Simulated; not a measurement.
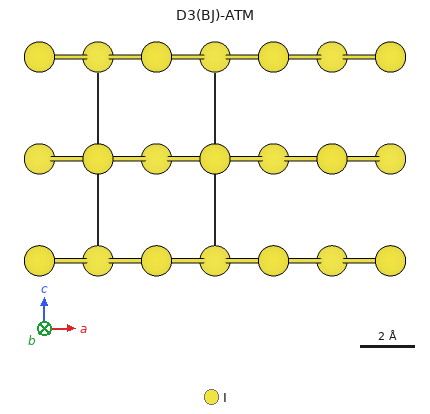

Crystalline I (set up in Fmmm), relaxed (cell and atoms) with several dispersion corrections. The picture shows the result with D3(BJ)-ATM. A ball-and-stick model of the conventional cell (4 times the calculation's cell), repeated 2 × 1 × 1 with one cell outlined, seen along the b axis. Lengths and directions refer to the drawn axes.

Computed with an electronic-structure code: r2SCAN, built-in PAW. Settings: plane-wave cutoff 500 eV; k-point mesh 9 × 9 × 9; occupations fermi-dirac; smearing width 0.05 eV; no spin polarisation; cell and atoms relaxed; force threshold 0.01 eV/Å.

| dispersion correction | volume (Å³/atom) | a (Å) | b (Å) | c (Å) |
| --- | --- | --- | --- | --- |
| D3(BJ)-ATM | 38.953 | 4.352 | 4.722 | 7.581 |
| D4 | ? | ? | ? | ? |
| none | 40.553 | 4.384 | 4.731 | 7.820 |
| rVV10 | 37.904 | 4.387 | 4.677 | 7.388 |
| D3(BJ) | 38.579 | 4.370 | 4.698 | 7.517 |

One row is withheld. What does the calculation give there?

With D4 the volume falls between D3(BJ)-ATM (38.953) and none (40.553). The calculation gives 39.085 Å³/atom (a = 4.354 Å, b = 4.725 Å, c = 7.600 Å). In order of volume: rVV10 < D3(BJ) < D3(BJ)-ATM < D4 < none; the spread is 7.0 %.

Whether another phase lies lower wasn't checked.

Limits of the set-up: an odd number of electrons was run without spin polarisation, which fails if the electron would localise; without a dispersion correction the spacing of layers or molecules that only dispersion holds together is unreliable.

Timing: 5 timed runs behind this took 14 to 76 s of wall time each (median 31 s), on 2 threads of Arm Neoverse V1. For example: r2SCAN cell relaxation, 14 s; r2SCAN+D4 cell relaxation, 31 s; r2SCAN+D3(BJ) cell relaxation, 42 s. Launch command: `dft run input.yaml --threads 2 --pin off --max-ram 5632MiB --backend cpu --events-out ev --progress --plain --runs-dir out`. Each time covers all that its run computed. The hosts were shared with other jobs. The program was a development build.
